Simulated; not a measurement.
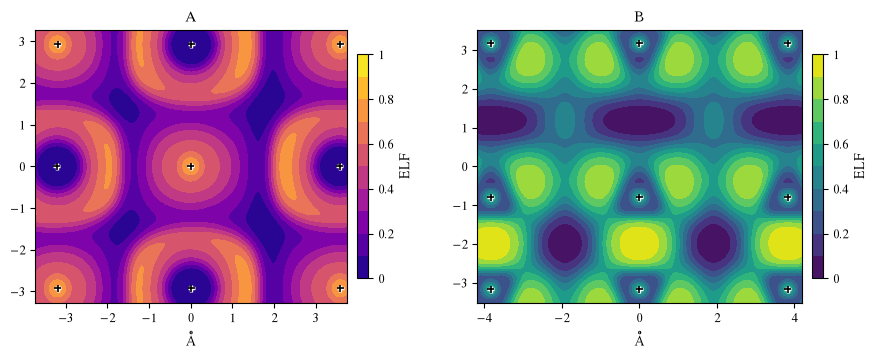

The ELF of 2 systems, each on a plane through atoms (crosses mark nuclei in the plane).

The calculation used an electronic-structure code, DFT r2SCAN, scalar-relativistic, plane waves, PAW.

System 1: HgTe, the (100) plane of the conventional cell. Space group Cmcm; a cell that goes back to a database of computed crystals (as listed there, or changed since), not necessarily the ambient phase.

System 2: Si, the (100) plane of the conventional cell. Space group P6₃/mmc; a cell that goes back to a database of computed crystals (as listed there, or changed since), not necessarily the ambient phase.

```cif
data_structure
_symmetry_space_group_name_H-M 'P 1'
_symmetry_Int_Tables_number 1
_cell_length_a 3.8319
_cell_length_b 3.8319
_cell_length_c 6.3418
_cell_angle_alpha 90.000
_cell_angle_beta 90.000
_cell_angle_gamma 120.000
_cell_volume 80.64
loop_
_atom_site_label
_atom_site_type_symbol
_atom_site_fract_x
_atom_site_fract_y
_atom_site_fract_z
_atom_site_occupancy
Si1 Si 0.33333 0.66667 0.06309 1
Si2 Si 0.66667 0.33333 0.56309 1
Si3 Si 0.33333 0.66667 0.43691 1
Si4 Si 0.66667 0.33333 0.93691 1
```

Q: Which map belongs to which system?

A: Panel A is system 1, HgTe: the plane holds Hg and Te. Hg–Te (2.93 Å): the ELF is about 0.40 at the midpoint and 0.25 at its lowest between the atoms: no shared electron pair shows on this line. Panel B is system 2, Si: the plane holds Si. Si–Si (2.37 Å): the ELF peaks at about 0.95 between the atoms; a shared electron pair.

Wall-clock times with 4 atoms in the input: r2SCAN single point, 21 s on 2 threads of AMD EPYC 9R45 (Zen 5); r2SCAN cell relaxation, 60 s on one thread of AMD EPYC (Zen 3). Launch command of the longer: `dft run input.yaml --threads 1 --pin off --max-ram 2560MiB --backend cpu --events-out ev --progress --plain --runs-dir out`. The times give a sense of scale, and aren't a controlled comparison. The hosts were shared with other jobs. The program was a development build.
